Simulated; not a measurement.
# Run report: SnO, molecular dynamics (part 2 of 3)

SnO (Pmn2₁, 16 atoms in the cell); DFT PBE+D3(BJ), scalar-relativistic, plane waves, PAW, no spin polarisation; cutoff 420 eV, 2×2×2 k-mesh, Fermi–Dirac smearing of 0.1034 eV. The structure derives from a Materials Project entry. Some settings of this run were made unusual or wrong on purpose.

Geometry of the input (Å; fractional positions):
```
0.0000  -5.7488  4.2775
0.0000  5.7488  4.2775
-6.7983  0.0000  -4.2775
Sn 0.3906  0.6225  0.5000
Sn 0.8906  0.1225  0.5000
Sn 0.1406  0.3725  0.0000
Sn 0.6406  0.8725  0.0000
Sn 0.7475  0.5156  0.2500
Sn 0.2475  0.0156  0.2500
Sn 0.4975  0.2656  0.7500
Sn 0.9975  0.7656  0.7500
O  0.1728  0.0641  0.5000
O  0.6728  0.5641  0.5000
O  0.9228  0.8141  0.0000
O  0.4228  0.3141  0.0000
O  0.1891  0.2978  0.2500
O  0.6891  0.7978  0.2500
O  0.9391  0.0478  0.7500
O  0.4391  0.5478  0.7500
```

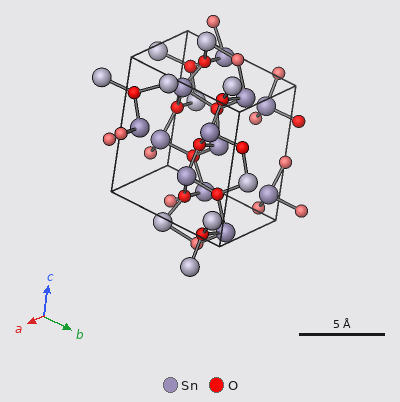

*The geometry at step 7 of the log (ball-and-stick view of the cell of the calculation, seen slightly off an axis; neighbours outside the cell are drawn fainter).*

```
SCF converged after 9 iterations
Free energy (F): -52734.653924 eV
Harris-Foulkes:  -52734.653924 eV  (|F-HF|=7.17e-8)
Internal energy: -52734.653757 eV  (E = F + TS)
E sigma→0 (E₀):  -52734.653841 eV
Entropy (-TS):   -0.000166 eV (-0.010 meV/atom)
Fermi energy:    7.588920 eV
--- Per-component energies (eV) ---
  E_band       = -1092.353653
  E_kinetic    = 2884.224469
  E_local      = -12811.139070  (includes V_loc(G=0)·N_el)
  E_nonlocal   = 127.644079
  E_hartree    = 6672.183635
  E_xc         = -3647.569974
  E_vxc        = -1515.866405  (∫ρ·V_xc dr)
  E_paw        = -34351.760168  (= ΣΔE_a)
  E_vpaw       = -3121.602454  (= ΣTr[D̂ρ^β])
  E_aug_tail   = 0.019243  (compensation charges beyond the density's cutoff)
  E_ewald      = -11605.088091
  E_disp       = -3.167881  (pairwise vdW)
  E_smearing   = -0.000166  (= −TS)
  E_closure    = -0.000000  (closes the sum)
  Σ components = -52734.653924   (vs F -52734.653924, Δ=0.00e0)
--- Forces (eV/Å), atoms counted from 1 ---
  atom   1  Sn     0.75504191    -1.08270868     0.20721519
  atom   2  Sn    -0.17286681    -0.16266741    -0.57533572
  atom   3  Sn     1.98184381     1.16509965     1.34098644
  atom   4  Sn     0.93125919     0.42527460     0.02310914
  atom   5  Sn     1.00691222    -0.33388753    -0.25772403
  atom   6  Sn     0.46248664    -0.84416063     0.05617230
  atom   7  Sn    -0.56430197    -0.06356783    -0.19857792
  atom   8  Sn    -0.94561485    -0.35300642    -0.18812784
  atom   9  O     -0.52426804     0.25722037    -0.49165965
  atom  10  O     -0.02191965     0.98311895    -0.37911390
  atom  11  O      0.36116637    -0.47794789     0.11629666
  atom  12  O     -0.96879529     0.13293250     0.18678084
  atom  13  O     -1.31741317    -0.00952287    -0.19442659
  atom  14  O     -0.70419912    -0.22832692     0.26198132
  atom  15  O     -0.04893947     0.33751639     0.07999749
  atom  16  O     -0.23037791     0.25464125     0.01236059
  max |Σ_I F_I| component: 6.57e-5 eV/Å
--- Stress (GPa, compression-positive) ---
       -0.117036       1.816760       1.053206
        1.816759      -0.324133       1.105328
        1.053206       1.105328      -0.602764
  P = ⅓ Tr σ = -0.3480 GPa (-3.480 kbar)
--- MD trajectory: 30 steps, t = 0.0 → 240.0 fs ---
  final state: T = 687.0 K   F+E_penalty+E_count = -52734.65392380 eV   E_kin = 1.332106 eV
  conserved energy: peak-to-peak 6.193e-2 eV (3.870e-3 eV/atom) over 240.0 fs
```

**Trajectory as extended XYZ (Å, eV, eV/Å), 27 of the 31 frames kept, from step=0 to step=30**
```
16
Lattice="0.0000 -5.7488 4.2775 0.0000 5.7488 4.2775 -6.7983 0.0000 -4.2775" Properties=species:S:1:pos:R:3:forces:R:3 step=0 time_fs=0.0 energy=-52735.65473 temperature=1200.0 pressure_GPa=-3.20
Sn   -3.3992    1.3332    2.1950    0.0000  -0.5740  -0.1894
Sn   -3.3992   -4.4156    2.1950    0.0000  -0.5740  -0.1894
Sn    0.0000    1.3332    2.1950    0.0000  -0.5740  -0.1894
Sn    0.0000    1.3332    6.4725    0.0000  -0.5740  -0.1894
Sn   -1.6996   -1.3332    4.3338    0.0000   0.5740  -0.1894
Sn   -1.6996   -1.3332    0.0562    0.0000   0.5740  -0.1894
Sn   -5.0987   -1.3332    0.0562    0.0000   0.5740  -0.1894
Sn   -5.0987   -1.3332    4.3338    0.0000   0.5741  -0.1894
O    -3.3992   -0.6252   -1.1256    0.0000   0.1203   0.1894
O    -3.3992   -0.6252    3.1519    0.0000   0.1203   0.1894
O     0.0000   -0.6252    7.4295    0.0000   0.1203   0.1894
O     0.0000   -0.6252    3.1519    0.0000   0.1203   0.1894
O    -1.6996    0.6252    1.0132    0.0000  -0.1203   0.1894
O    -1.6996    0.6252    5.2907    0.0000  -0.1203   0.1894
O    -5.0987   -5.1236    1.0132    0.0000  -0.1204   0.1894
O    -5.0987    0.6252    1.0132    0.0000  -0.1203   0.1894
16
Lattice="0.0000 -5.7488 4.2775 0.0000 5.7488 4.2775 -6.7983 0.0000 -4.2775" Properties=species:S:1:pos:R:3:forces:R:3 step=1 time_fs=8.0 energy=-52735.37982 temperature=1070.1 pressure_GPa=-2.94
Sn   -3.3598    1.3140    2.2085    0.0924  -0.7061  -0.4776
Sn   -3.3936   -4.4164    2.1727   -0.1217  -0.4782   0.3539
Sn    0.0021    1.3770    2.2318   -0.3321  -0.5318  -0.3065
Sn    0.0130    1.3378    6.4920   -0.0010  -0.4668  -0.2986
Sn   -1.7313   -1.3242    4.3007    0.2407   0.1123   0.2044
Sn   -1.7038   -1.3420    0.0617    0.4547   0.6428  -0.2607
Sn   -5.1328   -1.3655    0.0351   -0.1565   0.8188   0.1112
Sn   -5.0995   -1.3290    4.3188   -0.0686   0.6428   0.0171
O    -3.4095   -0.6753   -1.0464   -0.0847   0.4538  -0.2152
O    -3.3945   -0.6864    3.1363   -0.0631   0.5210  -0.0441
O     0.1534   -0.5823    7.3614   -0.7399  -0.3142   0.5033
O    -0.0631   -0.5660    3.1744    0.3345   0.0286   0.2116
O    -1.6230    0.6179    0.9240   -0.2916   0.0935   0.6233
O    -1.7712    0.5805    5.3239    0.3397  -0.0546   0.0905
O    -5.1405   -5.0593    1.0921    0.3704  -0.5915  -0.2534
O    -5.0673    0.6187    1.0916    0.0266  -0.1705  -0.2591
16
Lattice="0.0000 -5.7488 4.2775 0.0000 5.7488 4.2775 -6.7983 0.0000 -4.2775" Properties=species:S:1:pos:R:3:forces:R:3 step=2 time_fs=16.0 energy=-52734.84262 temperature=804.9 pressure_GPa=-2.18
Sn   -3.3199    1.2912    2.2195    0.0468  -0.6767  -0.6767
Sn   -3.3886   -4.4197    2.1522   -0.3380  -0.1755   0.8777
Sn    0.0026    1.4180    2.2671   -0.5684  -0.4691  -0.4010
Sn    0.0259    1.3401    6.5100    0.0591  -0.3229  -0.3737
Sn   -1.7617   -1.3147    4.2688    0.5189  -0.3468   0.6106
Sn   -1.7056   -1.3475    0.0659    0.5661   0.5779  -0.1567
Sn   -5.1677   -1.3936    0.0145   -0.2175   0.9465   0.3426
Sn   -5.1006   -1.3215    4.3039   -0.0043   0.4862   0.2793
O    -3.4232   -0.7079   -0.9755   -0.1364   0.5840  -0.4681
O    -3.3923   -0.7274    3.1190   -0.1395   0.7721  -0.2605
O     0.2782   -0.5515    7.3127   -1.2412  -0.5463   0.5552
O    -0.1133   -0.5056    3.2050    0.5606  -0.0373   0.1688
O    -1.5577    0.6142    0.8590   -0.4284   0.2141   0.8722
O    -1.8298    0.5338    5.3606    0.6926  -0.1123  -0.1448
O    -5.1680   -5.0178    1.1612    0.5933  -0.8474  -0.5862
O    -5.0349    0.6057    1.1601    0.0363  -0.0465  -0.6389
16
Lattice="0.0000 -5.7488 4.2775 0.0000 5.7488 4.2775 -6.7983 0.0000 -4.2775" Properties=species:S:1:pos:R:3:forces:R:3 step=3 time_fs=24.0 energy=-52734.39741 temperature=581.6 pressure_GPa=-1.60
Sn   -3.2798    1.2648    2.2270   -0.0914  -0.4878  -0.8312
Sn   -3.3854   -4.4239    2.1362   -0.4659   0.0620   1.2126
Sn    0.0000    1.4566    2.3002   -0.4997  -0.4922  -0.5800
Sn    0.0392    1.3406    6.5260    0.1606  -0.3233  -0.4558
Sn   -1.7895   -1.3070    4.2400    0.7480  -0.7023   0.8675
Sn   -1.7045   -1.3500    0.0693    0.4892   0.5839  -0.0986
Sn   -5.2037   -1.4168   -0.0043   -0.1409   1.0580   0.4742
Sn   -5.1018   -1.3114    4.2904    0.1758   0.2688   0.5872
O    -3.4421   -0.7179   -0.9227   -0.0724   0.5647  -0.5485
O    -3.3955   -0.7387    3.0917   -0.1431   0.7772  -0.3119
O     0.3551   -0.5418    7.2854   -1.6404  -0.5315   0.4438
O    -0.1419   -0.4467    3.2422    0.6452  -0.1086   0.1110
O    -1.5089    0.6188    0.8276   -0.4865   0.1919   0.9474
O    -1.8616    0.4827    5.3917    0.8881  -0.1142  -0.2737
O    -5.1726   -5.0091    1.2078    0.4959  -0.8886  -0.7127
O    -5.0011    0.5908    1.2039   -0.0626   0.1419  -0.8315
16
Lattice="0.0000 -5.7488 4.2775 0.0000 5.7488 4.2775 -6.7983 0.0000 -4.2775" Properties=species:S:1:pos:R:3:forces:R:3 step=5 time_fs=40.0 energy=-52734.26326 temperature=503.6 pressure_GPa=-1.85
Sn   -3.2020    1.2066    2.2282   -0.5494   0.6238  -1.1857
Sn   -3.3855   -4.4317    2.1233   -0.1086  -0.3081   0.9903
Sn   -0.0111    1.5254    2.3563    0.1946  -0.8142  -0.9808
Sn    0.0688    1.3360    6.5503    0.3314  -0.6237  -0.7457
Sn   -1.8327   -1.3035    4.1960    0.9468  -0.9016   0.7364
Sn   -1.6955   -1.3453    0.0742    0.1215   0.8183  -0.2706
Sn   -5.2769   -1.4458   -0.0343    0.4313   1.3563   0.5184
Sn   -5.1006   -1.2878    4.2737    0.2522   0.1811   0.6782
O    -3.4817   -0.6772   -0.8787    0.2646   0.2794  -0.3905
O    -3.4143   -0.6841    3.0095    0.0552  -0.2264   0.3394
O     0.3130   -0.5788    7.2780   -1.5155  -0.3057   0.4251
O    -0.1270   -0.3457    3.3274    0.3522  -0.3213  -0.0168
O    -1.4683    0.6450    0.8722   -0.4668  -0.1212   0.7160
O    -1.8289    0.3769    5.4287    0.3251   0.5045   0.1726
O    -5.1371   -5.0888    1.2204   -0.1070  -0.4673  -0.5287
O    -4.9495    0.5831    1.1979   -0.5275   0.3262  -0.4577
16
Lattice="0.0000 -5.7488 4.2775 0.0000 5.7488 4.2775 -6.7983 0.0000 -4.2775" Properties=species:S:1:pos:R:3:forces:R:3 step=6 time_fs=48.0 energy=-52734.33103 temperature=535.0 pressure_GPa=-2.13
Sn   -3.1667    1.1805    2.2201   -0.9208   1.4337  -1.2638
Sn   -3.3870   -4.4371    2.1252   -0.0324  -0.6510   0.7241
Sn   -0.0161    1.5540    2.3770    0.4707  -0.9765  -0.9860
Sn    0.0860    1.3292    6.5571    0.2771  -0.7990  -0.8615
Sn   -1.8471   -1.3087    4.1801    1.0538  -0.7339   0.7338
Sn   -1.6896   -1.3369    0.0749   -0.0128   0.8452  -0.4172
Sn   -5.3110   -1.4502   -0.0452    0.8844   1.4479   0.5161
Sn   -5.0978   -1.2746    4.2708   -0.0444   0.1415   0.4390
O    -3.4894   -0.6374   -0.8815    0.3342   0.1006  -0.2504
O    -3.4222   -0.6570    2.9798    0.0208  -0.8593   0.6696
O     0.1988   -0.6166    7.2971   -0.8757  -0.1784   0.6247
O    -0.0949   -0.3117    3.3705   -0.0042  -0.3242  -0.1751
O    -1.4757    0.6545    0.9394   -0.3080  -0.2988   0.3961
O    -1.7861    0.3460    5.4517   -0.0431   0.6956   0.2285
O    -5.1203   -5.1610    1.1936   -0.1821  -0.0759  -0.3407
O    -4.9496    0.5974    1.1626   -0.6175   0.2324  -0.0372
16
Lattice="0.0000 -5.7488 4.2775 0.0000 5.7488 4.2775 -6.7983 0.0000 -4.2775" Properties=species:S:1:pos:R:3:forces:R:3 step=7 time_fs=56.0 energy=-52734.31767 temperature=522.1 pressure_GPa=-2.04
Sn   -3.1363    1.1619    2.2053   -1.5728   1.7927  -0.8976
Sn   -3.3887   -4.4460    2.1308   -0.0674  -0.8441   0.5015
Sn   -0.0187    1.5774    2.3927    0.6618  -1.0678  -0.8715
Sn    0.1047    1.3183    6.5593    0.0514  -0.9300  -0.8429
Sn   -1.8560   -1.3178    4.1680    1.2170  -0.4961   0.9439
Sn   -1.6838   -1.3240    0.0734   -0.1975   0.6652  -0.4395
Sn   -5.3405   -1.4470   -0.0535    1.3786   1.3988   0.5453
Sn   -5.0952   -1.2607    4.2702   -0.4085  -0.2536   0.2447
O    -3.4843   -0.5937   -0.8939    0.2632  -0.0606  -0.0926
O    -3.4294   -0.6631    2.9759   -0.0495  -0.7713   0.5470
O     0.0508   -0.6614    7.3403   -0.0275   0.1277   0.6081
O    -0.0629   -0.2902    3.4069   -0.4328  -0.1795  -0.4102
O    -1.4950    0.6524    1.0218    0.0895  -0.4745  -0.1135
O    -1.7449    0.3420    5.4837   -0.2780   0.6288  -0.0192
O    -5.1106   -5.2362    1.1536   -0.1408   0.4693  -0.0392
O    -4.9736    0.6206    1.1258   -0.4868  -0.0049   0.3359
16
Lattice="0.0000 -5.7488 4.2775 0.0000 5.7488 4.2775 -6.7983 0.0000 -4.2775" Properties=species:S:1:pos:R:3:forces:R:3 step=8 time_fs=64.0 energy=-52734.08805 temperature=404.2 pressure_GPa=-1.34
Sn   -3.1140    1.1526    2.1859   -2.4217   1.6675  -0.1503
Sn   -3.3907   -4.4592    2.1390   -0.1064  -0.7800   0.3438
Sn   -0.0178    1.5953    2.4038    0.7767  -1.0778  -0.7455
Sn    0.1236    1.3026    6.5572   -0.3548  -0.8602  -0.6576
Sn   -1.8586   -1.3294    4.1608    1.3700  -0.2969   1.1919
Sn   -1.6790   -1.3078    0.0696   -0.7711   0.1490  -0.0236
Sn   -5.3628   -1.4365   -0.0589    1.7662   1.2662   0.5715
Sn   -5.0948   -1.2481    4.2710   -0.7221  -0.9769   0.1210
O    -3.4690   -0.5523   -0.9099    0.0569  -0.2077   0.0726
O    -3.4385   -0.6989    2.9932   -0.0304  -0.0442   0.0663
O    -0.0982   -0.7012    7.4070    1.1372   0.6020   0.0384
O    -0.0477   -0.2757    3.4274   -0.7469  -0.0227  -0.5964
O    -1.5109    0.6321    1.0998    0.6682  -0.5982  -0.6799
O    -1.7144    0.3623    5.5148   -0.3556   0.4183  -0.3835
O    -5.1063   -5.2932    1.1122   -0.0885   1.1032   0.3576
O    -5.0163    0.6436    1.1020   -0.1775  -0.3417   0.4738
16
Lattice="0.0000 -5.7488 4.2775 0.0000 5.7488 4.2775 -6.7983 0.0000 -4.2775" Properties=species:S:1:pos:R:3:forces:R:3 step=9 time_fs=72.0 energy=-52733.75194 temperature=250.6 pressure_GPa=-0.36
Sn   -3.1043    1.1520    2.1658   -2.7408   1.3560   0.2834
Sn   -3.3932   -4.4766    2.1490   -0.1135  -0.4516   0.2389
Sn   -0.0129    1.6076    2.4110    0.8032  -1.0548  -0.7199
Sn    0.1407    1.2823    6.5517   -0.8872  -0.5246  -0.3188
Sn   -1.8541   -1.3426    4.1598    1.3773  -0.1063   1.2729
Sn   -1.6782   -1.2907    0.0657   -1.8757  -0.6982   0.9203
Sn   -5.3759   -1.4195   -0.0613    1.8416   1.2147   0.5176
Sn   -5.0982   -1.2406    4.2723   -0.8993  -1.4423   0.1476
O    -3.4515   -0.5190   -0.9231   -0.2041  -0.3626   0.2231
O    -3.4487   -0.7365    3.0130    0.0735   0.5904  -0.3074
O    -0.2034   -0.7178    7.4752    2.6371   1.1385  -1.1018
O    -0.0613   -0.2621    3.4249   -0.6956  -0.0845  -0.5472
O    -1.5009    0.5886    1.1516    0.7973  -0.4309  -0.8187
O    -1.6977    0.3987    5.5312   -0.3104   0.1468  -0.6494
O    -5.1054   -5.3076    1.0845   -0.0593   1.3982   0.5755
O    -5.0659    0.6535    1.0965    0.2557  -0.6889   0.2840
16
Lattice="0.0000 -5.7488 4.2775 0.0000 5.7488 4.2775 -6.7983 0.0000 -4.2775" Properties=species:S:1:pos:R:3:forces:R:3 step=10 time_fs=80.0 energy=-52733.87235 temperature=308.6 pressure_GPa=-0.12
Sn   -3.1088    1.1584    2.1471   -2.2108   0.8857   0.1313
Sn   -3.3964   -4.4962    2.1603   -0.0674   0.0295   0.1612
Sn   -0.0038    1.6144    2.4145    0.7544  -1.0493  -0.8140
Sn    0.1532    1.2594    6.5445   -1.3772  -0.0282   0.0459
Sn   -1.8424   -1.3564    4.1654    1.1447   0.1290   1.1486
Sn   -1.6872   -1.2773    0.0666   -1.8383  -1.0917   0.9482
Sn   -5.3795   -1.3961   -0.0611    1.5899   1.2293   0.4140
Sn   -5.1062   -1.2406    4.2744   -0.8739  -1.1327   0.3644
O    -3.4419   -0.4996   -0.9277   -0.3422  -0.5087   0.3220
O    -3.4561   -0.7512    3.0210    0.1877   0.8056  -0.3290
O    -0.2068   -0.6905    7.5008    2.7574   1.0077  -1.2796
O    -0.1017   -0.2517    3.4013   -0.2728  -0.3527  -0.2543
O    -1.4602    0.5285    1.1718    0.1535   0.1207  -0.4487
O    -1.6929    0.4407    5.5225   -0.2659  -0.1276  -0.7052
O    -5.1068   -5.2681    1.0791   -0.0573   0.9992   0.4091
O    -5.1057    0.6367    1.1020    0.7180  -0.9157  -0.1139
16
Lattice="0.0000 -5.7488 4.2775 0.0000 5.7488 4.2775 -6.7983 0.0000 -4.2775" Properties=species:S:1:pos:R:3:forces:R:3 step=12 time_fs=96.0 energy=-52734.50002 temperature=612.8 pressure_GPa=-0.31
Sn   -3.1491    1.1829    2.1103   -1.1230   0.2696  -0.2693
Sn   -3.4030   -4.5328    2.1852    0.2804   0.7340   0.1715
Sn    0.0256    1.6114    2.4082    0.4618  -1.1351  -0.9426
Sn    0.1564    1.2164    6.5305   -0.9949   1.4021  -0.6778
Sn   -1.8033   -1.3806    4.1933    0.2241   0.5713   0.6171
Sn   -1.7268   -1.2663    0.0782    0.2775  -0.7629  -0.3659
Sn   -5.3637   -1.3309   -0.0543    0.9053   0.5847   0.3378
Sn   -5.1342   -1.2546    4.2850    0.1244   0.0793   0.5383
O    -3.4602   -0.5208   -0.9017   -0.1050  -0.3566  -0.0229
O    -3.4470   -0.6950    3.0108    0.2418   0.1471   0.4418
O     0.0443   -0.5596    7.4445   -0.2797  -1.1707   0.5229
O    -0.1932   -0.2789    3.3365    0.7162  -0.4446   0.1506
O    -1.3875    0.4442    1.1716   -0.8313   0.9729  -0.1446
O    -1.7145    0.5016    5.4305   -0.2561  -0.4770  -0.1501
O    -5.1179   -5.1006    1.1051   -0.1764  -0.2872  -0.0043
O    -5.0960    0.5020    1.0901    0.5348  -0.1268  -0.2026
16
Lattice="0.0000 -5.7488 4.2775 0.0000 5.7488 4.2775 -6.7983 0.0000 -4.2775" Properties=species:S:1:pos:R:3:forces:R:3 step=13 time_fs=104.0 energy=-52734.38181 temperature=559.9 pressure_GPa=0.27
Sn   -3.1790    1.1978    2.0902   -0.8437   0.2345  -0.2399
Sn   -3.4046   -4.5460    2.1989    0.4407   0.7969   0.1814
Sn    0.0444    1.6013    2.3978    0.1942  -1.1420  -0.8715
Sn    0.1491    1.2038    6.5200   -0.5983   1.5852  -1.1790
Sn   -1.7808   -1.3887    4.2128   -0.1875   0.6379   0.3764
Sn   -1.7464   -1.2671    0.0821    0.5168  -0.7169  -0.1978
Sn   -5.3479   -1.2924   -0.0483    0.5690  -0.5143   0.1486
Sn   -5.1489   -1.2623    4.2944    1.0930   0.1012   0.8459
O    -3.4790   -0.5555   -0.8844    0.1959  -0.0620  -0.4551
O    -3.4283   -0.6494    3.0225    0.1876  -0.2984   0.7606
O     0.1815   -0.5401    7.4322   -1.4112  -1.2694   0.3374
O    -0.2061   -0.3201    3.3108    0.9159  -0.1292   0.0252
O    -1.3935    0.4529    1.1630   -0.8117   0.9088  -0.2910
O    -1.7405    0.5069    5.3687   -0.1448  -0.4669   0.2853
O    -5.1322   -5.0223    1.1207   -0.1734  -0.6428  -0.0431
O    -5.0537    0.4146    1.0693    0.0575   0.9774   0.3165
16
Lattice="0.0000 -5.7488 4.2775 0.0000 5.7488 4.2775 -6.7983 0.0000 -4.2775" Properties=species:S:1:pos:R:3:forces:R:3 step=14 time_fs=112.0 energy=-52734.24605 temperature=503.3 pressure_GPa=0.84
Sn   -3.2134    1.2139    2.0688   -0.6268   0.2465   0.0232
Sn   -3.4040   -4.5551    2.2135    0.4898   0.7635   0.0766
Sn    0.0642    1.5851    2.3828   -0.1659  -1.0209  -0.7366
Sn    0.1387    1.1994    6.5034   -0.4007   0.9754  -1.0186
Sn   -1.7592   -1.3935    4.2342   -0.3954   0.5784   0.1758
Sn   -1.7634   -1.2715    0.0850    0.6386  -0.5812   0.0881
Sn   -5.3291   -1.2566   -0.0414    0.2672  -1.8376  -0.1162
Sn   -5.1580   -1.2694    4.3082    2.0339  -0.1697   1.3795
O    -3.4903   -0.5926   -0.8847    0.4573   0.2025  -0.8030
O    -3.4024   -0.6153    3.0635    0.0607  -0.4517   0.7303
O     0.2642   -0.5696    7.4329   -2.3604  -0.2845  -0.5805
O    -0.1836   -0.3663    3.2862    0.7583   0.2136  -0.1699
O    -1.4308    0.4966    1.1431   -0.5838   0.5689  -0.4311
O    -1.7721    0.4942    5.3179    0.0617  -0.2900   0.6519
O    -5.1533   -4.9688    1.1346   -0.0036  -0.8444  -0.0948
O    -5.0092    0.3648    1.0608   -0.2310   1.9310   0.8253
```

Cost: the PBE+D3(BJ) dynamics run behind this (16 atoms in its input) needed 4.1 min (wall time) on 4 threads of Arm Neoverse N1, with a peak memory of 1 GiB. Command: `dft run input.yaml --threads 4 --pin off --max-ram 5120MiB --backend cpu --events-out ev --progress --plain --runs-dir out`. The host was shared, and the program was a development build.
